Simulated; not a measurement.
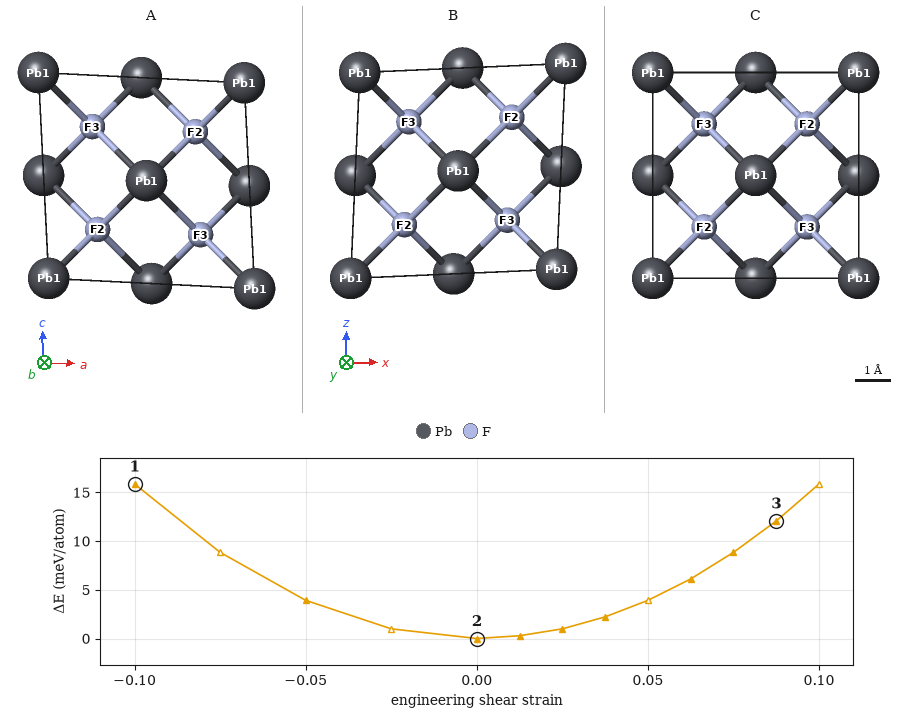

Solid PbF2 (Fm-3m): the cell is strained in shear in the xz plane, with the atoms kept at their fractional coordinates. x, y and z are the Cartesian axes of the input. The frames are shuffled; the numbered points of the plot belong to them. Hollow markers are points alike by symmetry, not computed again. Style: ball-and-stick. Shown: the conventional cell (4 times the calculation's cell), along the b axis. Lengths and directions refer to the drawn axes.

The calculation used an electronic-structure code, DFT PBEsol, scalar-relativistic, plane waves, PAW. Settings: plane-wave cutoff 420 eV; k-point mesh 8 × 8 × 8; occupations gaussian; smearing width 0.05 eV; no spin polarisation. Energies (free energies at the smearing named) are counted from the cell as listed in its source, which wasn't relaxed.

**Which frame belongs to which numbered point?**

Point 1 is frame A (the strain −0.10, 15.9 meV/atom); 2 is frame C (the strain 0.00, 0.0 meV/atom); 3 is frame B (the strain 0.0875, 12.1 meV/atom). The lowest computed point lies at the strain 0.00 (0.0 meV/atom). At the ends of the scan the energy is 15.9 meV/atom (−0.10) and 15.9 meV/atom (0.10). The unrelaxed reference is under a pressure of −1.5 GPa. The distortion takes the space group from Fm-3m to Immm. At the strain −0.10 the cell of the drawing goes a 5.940 → 5.947 Å, c 5.940 → 5.947 Å, β 90.0° → 95.7°.

Timing: 9 of the runs behind this (PBEsol single point; inputs of 3 atoms) needed 2.1 to 5.8 s of wall time each (median 5.7 s), on one thread (processor not recorded). Launch command: `dft run input.yaml --threads 1 --pin off --max-ram 1228MiB --backend cpu --events-out ev --progress --plain --runs-dir out`. The program was a development build.
